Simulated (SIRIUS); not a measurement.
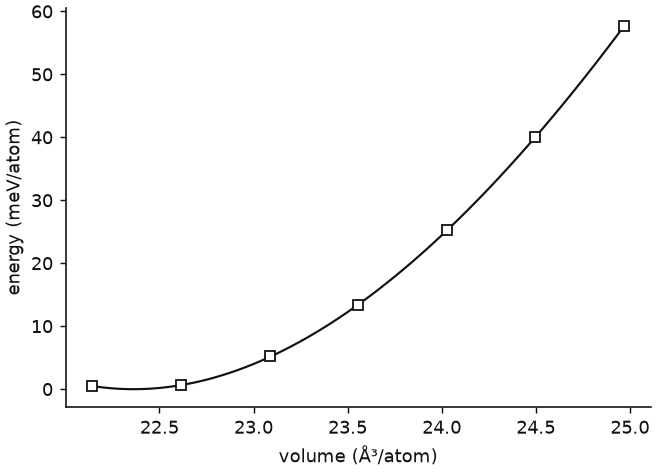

The figure shows the energy against volume for PrS, space group Fm-3m (No. 225).

Cell as given: a = 4.054 Å, b = 4.054 Å, c = 4.054 Å, α = 60.00°, β = 60.00°, γ = 60.00°; 2 atoms.

How it was computed, with SIRIUS 7.12.0: all-electron LAPW DFT, collinear spins; energies at scaled volumes of the given cell, shape and fractions fixed, counted from the fit's minimum, third-order Birch-Murnaghan fit. Level: PBEsol, collinear spin.

| setting | value |
| --- | --- |
| k mesh | 8×8×8 |
| occupations | Fermi–Dirac |
| smearing width | 0.05 eV |
| potentials | all electron FP LAPW |
| program settings | basis apw+lo standard, gk cutoff 3.51 1/bohr, pw cutoff 20 1/bohr |

Question: How stiff is the solid, and where is its volume at rest?

Answer: A third-order Birch–Murnaghan fit gives V0 = 22.36 Å³/atom, B0 = 74.1 GPa and B′ = 4.4.

Limits of the calculation: may lie on a higher state.

Time and hardware: the PBEsol equation of state behind this (2 atoms in its input) took 21 min on one thread of Arm Neoverse V1. The host was shared with other jobs, which can slow a run.
